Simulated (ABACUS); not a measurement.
Run report: BaTiO3, band-structure run (part 2 of 2)

BaTiO3 (Amm2, 5 atoms in the cell); Kohn-Sham DFT of a periodic cell, PBEsol, PseudoDojo NC SR 0.4 PBEsol stringent, no spin polarisation (ABACUS 3.10.1); cutoff 1251.72 eV, fermi-dirac of 0.05 eV. The structure derives from an entry of the Crystallography Open Database. It belongs to a series of runs on one base structure; here: bands on the converged density.

Geometry of the input (Å; fractional positions):
```
3.9855  0.0000  0.0000
0.0000  2.8369  2.8451
0.0000  -2.8369  2.8451
Ba 0.0000  0.0000  0.0000
Ti 0.5000  0.5124  0.5124
O  0.5000  0.9918  0.5052
O  0.5000  0.5052  0.9918
O  0.0000  0.4874  0.4874
```

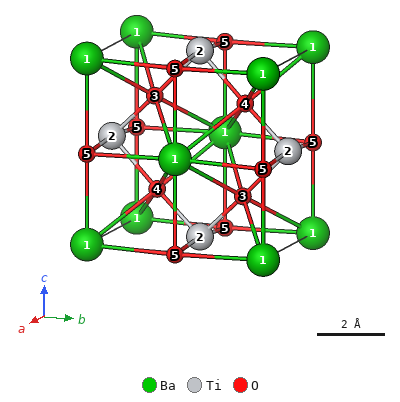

Figure 1. The structure (ball-and-stick view of the cell 2 times as large as that of the calculation, set on its symmetry axes, seen slightly off an axis; atoms are numbered from 1 in the order of the input). An atom can appear more than once, as a periodic image.

The program's output, continued:
```
 number of pseudo atomic orbitals for Ti is 4
WARNING: norm of atomic wavefunction # 3 of atomic type Ti is 0.999523, renormalized
WARNING: norm of atomic wavefunction # 4 of atomic type Ti is 0.990928, renormalized

 number of pseudo atomic orbitals for O is 2
WARNING: norm of atomic wavefunction # 2 of atomic type O is 0.999978, renormalized

 -------------------------------------------
 NONSELF-CONSISTENT
 -------------------------------------------
                                 init_chg = file
 try to read charge from file
 Read in the charge density: OUT.BaTiO3//BaTiO3-CHARGE-DENSITY.restart

 PW ALGORITHM --------------- ION=   1  ELEC=   1--------------------------------

 k(1/74) Iter steps (avg)=19 threshold=1e-07
 k(2/74) Iter steps (avg)=20 threshold=1e-07
 k(3/74) Iter steps (avg)=21 threshold=1e-07
 k(4/74) Iter steps (avg)=17 threshold=1e-07
 k(5/74) Iter steps (avg)=10 threshold=1e-07
 k(6/74) Iter steps (avg)=13 threshold=1e-07
 k(7/74) Iter steps (avg)=12 threshold=1e-07
 k(8/74) Iter steps (avg)=13 threshold=1e-07
 k(9/74) Iter steps (avg)=11 threshold=1e-07
 k(10/74) Iter steps (avg)=11 threshold=1e-07
 k(11/74) Iter steps (avg)=12 threshold=1e-07
 k(12/74) Iter steps (avg)=16 threshold=1e-07
 k(13/74) Iter steps (avg)=17 threshold=1e-07
 k(14/74) Iter steps (avg)=15 threshold=1e-07
 k(15/74) Iter steps (avg)=11 threshold=1e-07
 k(16/74) Iter steps (avg)=11 threshold=1e-07
 k(17/74) Iter steps (avg)=11 threshold=1e-07
 k(18/74) Iter steps (avg)=13 threshold=1e-07
 k(19/74) Iter steps (avg)=14 threshold=1e-07
[... levels at 19 k points of this process ...]

 Density error is 0.00000000000
                          Error Threshold = 1.00000000000e-07
----------------------------------------------------------
     Energy           Rydberg                 eV
----------------------------------------------------------
 E_KohnSham     -274.5241534092      -3735.0927249914
 E_KS(sigma->0) -274.5241534090      -3735.0927249891
 E_Harris       -274.5241534092      -3735.0927249914
 E_band         -10.5789868629       -143.9345004027
 E_one_elec     -71.5941841144       -974.0888476169
 E_Hartree      59.4553497621        808.9315333470
 E_xc           -55.4677513516       -754.6774736293
 E_Ewald        -206.9175677049      -2815.2579370876
 E_entropy(-TS) -0.0000000003        -0.0000000046
 E_descf        0.0000000000         0.0000000000
 E_exx          0.0000000000         0.0000000000
 E_Fermi        0.8222954960         11.1879041854
----------------------------------------------------------

 charge density convergence is achieved
 final etot is -3735.0927250 eV
 EFERMI = 11.187904185 eV

 STATE ENERGY(eV) AND OCCUPATIONS    NSPIN == 1
 1/19 kpoint (Cartesian) = 0.0000 0.0000 0.0000 (6503 pws)
       1       -46.0384      0.0270270
       2       -22.3999      0.0270270
       3       -22.3980      0.0270270
       4       -22.3834      0.0270270
       5       -14.5182      0.0270270
       6       -6.54117      0.0270270
       7       -5.85734      0.0270270
       8       -5.84249      0.0270270
       9       0.301146      0.0270270
      10       0.306942      0.0270270
      11       0.323797      0.0270270
      12        7.90067      0.0270270
      13        7.90154      0.0270270
      14        7.90274      0.0270270
      15        8.98296      0.0270270
      16        9.03962      0.0270270
      17        9.09387      0.0270270
      18        9.86328      0.0270270
      19        9.96959      0.0270270
      20        10.0144      0.0270270
      21        12.0660    6.38242e-10
      22        12.1291    1.80512e-10
      23        12.2887    7.41759e-12
      24        14.3329    1.30292e-29
      25        14.3792    5.15610e-30
      26        15.1343    1.42517e-36
      27        15.2302    2.09312e-37
      28        17.3840    4.10204e-56
      29        18.7434    6.39570e-68
      30        18.7691    3.82020e-68

 2/19 kpoint (Cartesian) = 0.0000 0.029290 0.0000 (6491 pws)
       1       -46.0382      0.0270270
       2       -22.4033      0.0270270
       3       -22.4012      0.0270270
       4       -22.3831      0.0270270
       5       -14.5030      0.0270270
       6       -6.54321      0.0270270
       7       -5.86599      0.0270270
       8       -5.82522      0.0270270
       9       0.306798      0.0270270
      10       0.345387      0.0270270
      11       0.377915      0.0270270
      12        7.69963      0.0270270
      13        7.83124      0.0270270
      14        7.86360      0.0270270
      15        8.74511      0.0270270
      16        8.87874      0.0270270
      17        9.06578      0.0270270
      18        9.68049      0.0270270
      19        9.78807      0.0270270
      20        9.89611      0.0270270
      21        12.1948    4.85258e-11
      22        12.3600    1.78353e-12
      23        12.4388    3.68714e-13
      24        14.4781    7.13262e-31
      25        14.6303    3.40148e-32
      26        15.3889    8.76647e-39
      27        15.5030    8.93635e-40
      28        17.6902    8.98174e-59
      29        18.8062    1.81915e-68
      30        18.8503    7.53723e-69

 3/19 kpoint (Cartesian) = 0.0000 0.058579 0.0000 (6473 pws)
       1       -46.0379      0.0270270
       2       -22.4125      0.0270270
       3       -22.4100      0.0270270
       4       -22.3824      0.0270270
       5       -14.4631      0.0270270
       6       -6.54289      0.0270270
       7       -5.86568      0.0270270
       8       -5.78881      0.0270270
       9       0.307886      0.0270270
      10       0.406739      0.0270270
      11       0.529088      0.0270270
      12        7.22411      0.0270270
      13        7.57825      0.0270270
      14        7.76517      0.0270270
      15        8.18660      0.0270270
      16        8.52157      0.0270270
      17        9.04054      0.0270270
      18        9.15442      0.0270270
      19        9.55612      0.0270270
      20        9.70117      0.0270270
      21        12.5307    5.87100e-14
      22        12.7987    2.75795e-16
      23        12.8361    1.30654e-16
      24        14.6980    8.78497e-33
      25        15.3587    1.60075e-38
      26        16.0369    2.05930e-44
      27        16.2509    2.85183e-46
      28        18.3016    4.39429e-64
      29        18.9268    1.63223e-69
      30        19.0783    7.87841e-71

 4/19 kpoint (Cartesian) = 0.0000 0.087869 0.0000 (6476 pws)
       1       -46.0374      0.0270270
       2       -22.4247      0.0270270
       3       -22.4219      0.0270270
       4       -22.3814      0.0270270
       5       -14.4124      0.0270270
       6       -6.51206      0.0270270
       7       -5.85413      0.0270270
       8       -5.73938      0.0270270
       9       0.307032      0.0270270
      10       0.496643      0.0270270
      11       0.597081      0.0270270
      12        6.71868      0.0270270
      13        7.16413      0.0270270
      14        7.51056      0.0270270
      15        7.63974      0.0270270
      16        8.14060      0.0270270
      17        8.73545      0.0270270
      18        9.15197      0.0270270
      19        9.21922      0.0270270
      20        9.68679      0.0270270
      21        12.9623    1.04553e-17
      22        13.2116    7.15533e-20
      23        13.3412    5.35468e-21
      24        14.9205    1.02454e-34
      25        16.2526    2.75886e-46
      26        16.8037    4.50457e-51
      27        17.3680    5.65136e-56
      28        18.7110    1.22148e-67
      29        19.1755    1.12923e-71
      30        19.4069    1.10212e-73

 5/19 kpoint (Cartesian) = 0.0000 0.11716 0.0000 (6464 pws)
       1       -46.0369      0.0270270
       2       -22.4364      0.0270270
       3       -22.4339      0.0270270
       4       -22.3804      0.0270270
       5       -14.3664      0.0270270
       6       -6.41861      0.0270270
       7       -5.84016      0.0270270
       8       -5.71222      0.0270270
       9       0.304336      0.0270270
      10       0.510822      0.0270270
      11       0.594568      0.0270270
      12        6.31632      0.0270270
      13        6.69164      0.0270270
      14        6.88031      0.0270270
      15        7.52238      0.0270270
      16        7.82588      0.0270270
      17        8.82147      0.0270270
      18        8.87602      0.0270270
      19        9.21998      0.0270270
      20        9.83589      0.0270270
      21        13.3791    2.50951e-21
      22        13.5630    6.33873e-23
      23        13.7912    6.60365e-25
      24        15.0820    4.05320e-36
      25        17.1026    1.14222e-53
      26        17.5027    3.82457e-57
      27        18.5017    8.03805e-66
      28        18.8953    3.06479e-69
      29        19.5409    7.55739e-75
      30        19.7543    1.05968e-76

 6/19 kpoint (Cartesian) = 0.0000 0.14645 0.0000 (6448 pws)
       1       -46.0366      0.0270270
       2       -22.4447      0.0270270
       3       -22.4428      0.0270270
       4       -22.3797      0.0270270
       5       -14.3358      0.0270270
       6       -6.27458      0.0270270
       7       -5.82774      0.0270270
       8       -5.74564      0.0270270
       9       0.301660      0.0270270
      10       0.365715      0.0270270
      11       0.672301      0.0270270
      12        6.03538      0.0270270
      13        6.28208      0.0270270
      14        6.51108      0.0270270
      15        7.44934      0.0270270
      16        7.60938      0.0270270
      17        8.62492      0.0270270
      18        9.15365      0.0270270
      19        9.28229      0.0270270
      20        10.0093      0.0270270
      21        13.6850    5.52773e-24
      22        13.7893    6.85687e-25
      23        14.1052    1.23688e-27
      24        15.1667    7.45235e-37
      25        17.7315    3.93339e-59
      26        18.0064    1.60937e-61
      27        18.2816    6.56007e-64
      28        19.9171    4.08276e-78
      29        20.0197    5.24963e-79
      30        20.2272    8.26671e-81

[... levels at 13 further k points ...]

 --------------------------------------------
 !FINAL_ETOT_IS -3735.092724991373 eV
 --------------------------------------------

 Output bands in file: OUT.BaTiO3/BANDS_1.dat
```

Standard output:
```
ABACUS v3.10.1

               Atomic-orbital Based Ab-initio Computation at UStc

%%%%%%%%%%%%%%%%%%%%%%%%%%%%%%%%%%%%%%%%%%%%%%%%%%%%%%%%%%%%%%%%%%%%%%%%%%%%%%%%%%%%%%%%%%%%%%%%%%%%%%%%%
 Warning: the number of valence electrons in pseudopotential > 2 for Ba: [Xe] 6s2
 Warning: the number of valence electrons in pseudopotential > 4 for Ti: [Ar] 3d2 4s2
 Pseudopotentials with additional electrons can yield (more) accurate outcomes, but may be less efficient.
 If you're confident that your chosen pseudopotential is appropriate, you can safely ignore this warning.
%%%%%%%%%%%%%%%%%%%%%%%%%%%%%%%%%%%%%%%%%%%%%%%%%%%%%%%%%%%%%%%%%%%%%%%%%%%%%%%%%%%%%%%%%%%%%%%%%%%%%%%%%

 UNIFORM GRID DIM        : 45 * 48 * 48
 UNIFORM GRID DIM(BIG)   : 45 * 48 * 48
 ---------------------------------------------------------
 ---------------------------------------------------------
 SPIN    KPOINTS         PROCESSORS  THREADS
 1       74              4           4
 ---------------------------------------------------------
 Use plane wave basis
 ---------------------------------------------------------
 ELEMENT NATOM       XC
 Ba      1
 Ti      1
 O       3
 ---------------------------------------------------------
 Initial plane wave basis and FFT box
 ---------------------------------------------------------
 -------------------------------------------
 NONSELF-CONSISTENT :
 -------------------------------------------
 START CHARGE      : file
 ITER       ETOT/eV          EDIFF/eV         DRHO
 DA1     -3.73509272e+03   0.00000000e+00   0.0000e+00
```
